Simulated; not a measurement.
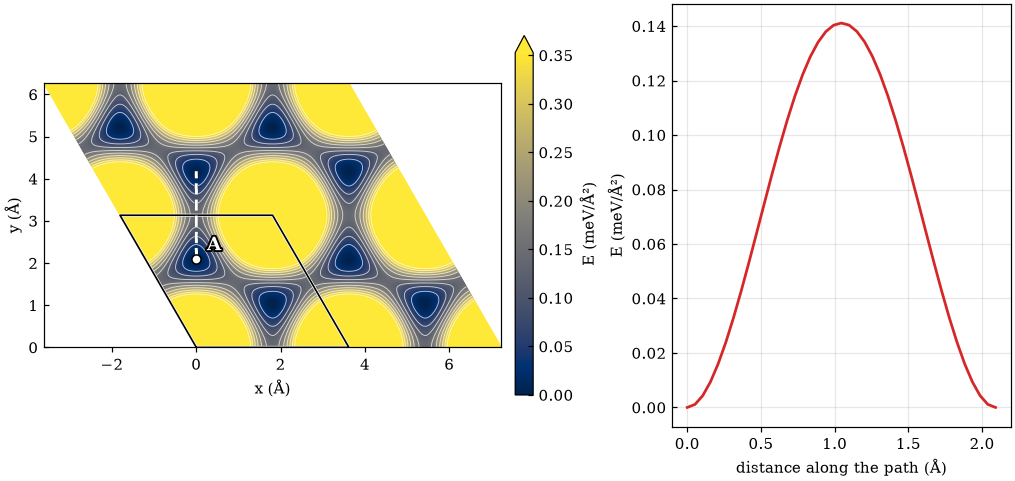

A bilayer of two HfS₂ sheets (1T type), the upper one turned by 180 degrees about the normal (6 atoms in the cell). 
- The upper layer of a bilayer is slid over the lower one; relaxed at each slide: nothing; the origin of the map has S4 above S3; the distance between the facing planes is held at 3.64 Å.
- Places are given modulo a cell vector. The map is drawn in real space over the plane of the slide.
- The scan uses a 6 × 6 grid; 7 points were computed and 29 follow by symmetry.
- Energies: meV/Å², counted from the lowest grid point.
- At a held distance the lowest stacking need not be the one that binds best once the distance relaxes.
- Method: DFT PBE+D3(BJ), scalar-relativistic, plane waves, PAW. Settings: cutoff 420 eV, k-mesh 9×9×1, gaussian smearing 0.05 eV, no spin polarisation.

Drawn: a smooth colour map with a few white contour lines, a line along the lowest path, the outline of one cell of the 2 × 2 shown, one colour for all values above the top of the scale, the energy along the path at the right, the start A. Between grid points the surface is interpolated.

Describe the path and its barrier.

The easiest path leads from the well at (2/6, 4/6) of the cell vectors to a well of about the same depth at (4/6, 2/6) of the cell vectors. Its highest point lies about 0.14 meV/Å² above the bottom of the first well on the interpolated surface, at (3/6, 0/6) of the cell vectors. This is the barrier on the constrained surface; relaxing the other coordinates would change it.

PAW datasets: the set soft_1.

The run behind this (6 atoms in its input) took 6.6 min of wall time on one thread of Intel Xeon Platinum 8259CL (Skylake/Cascade Lake). Launch command: `dft run input.yaml --threads 1 --pin off --max-ram 3072MiB --backend cpu --events-out ev --progress --plain --runs-dir out`. The host was shared with other jobs. The program was a development build.
